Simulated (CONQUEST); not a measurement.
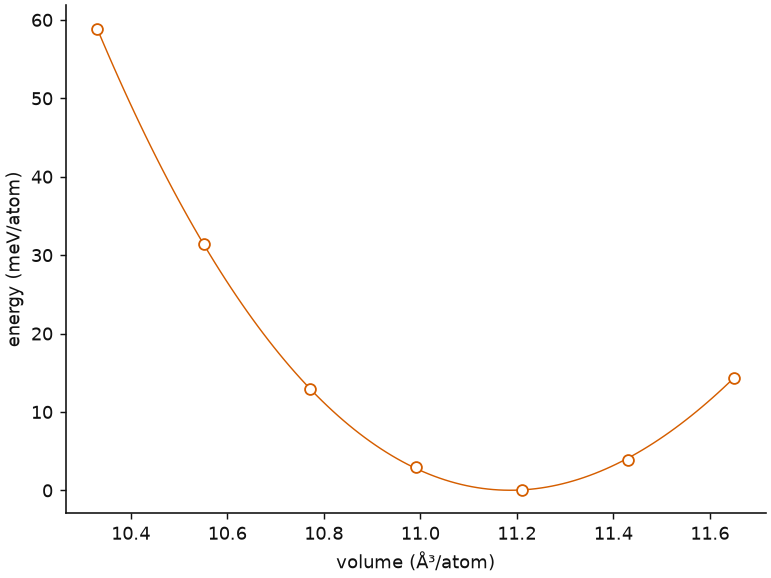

The picture above shows the energy against volume.

Calculation (CONQUEST 1.3): DFT in numerical atomic orbitals with pseudopotentials, no spin polarisation; energies at scaled volumes of the given cell, shape and fractions fixed, counted from the fit's minimum, third-order Birch-Murnaghan fit. Level: PBE.

Question: For which of these solids was it computed?
A. CdO, Fm-3m (No. 225)
B. ZrO₂, Fm-3m (No. 225)
C. Si₂W, I4/mmm (No. 139)
D. Y, Fm-3m (No. 225)

Answer: B, ZrO₂: energy from 0.04 meV/atom to 58.90 meV/atom, V0 11.19 Å³/atom, B0 254 GPa. The others give: Si₂W, energy from 0.67 meV/atom to 84.02 meV/atom, V0 13.9 Å³/atom, B0 214 GPa; Y, energy from 0.08 meV/atom to 22.12 meV/atom, V0 32.7 Å³/atom, B0 40.2 GPa; CdO, energy from 0.27 meV/atom to 24.49 meV/atom, V0 12.87 Å³/atom, B0 152 GPa.

For CdO, limits of the calculation: small atomic basis.

For Si₂W, limits of the calculation: shape and atomic fractions are frozen while scaling, which makes layered, chain and framework solids too stiff.

For ZrO₂, limits of the calculation: small atomic basis.

Time and hardware: 4 timed runs behind this (PBE equation of state) needed 3 to 12 min of wall time each, on one thread of AMD EPYC 9R45 (Zen 5) or Intel Xeon 6975P-C (Granite Rapids). The hosts were shared with other jobs.
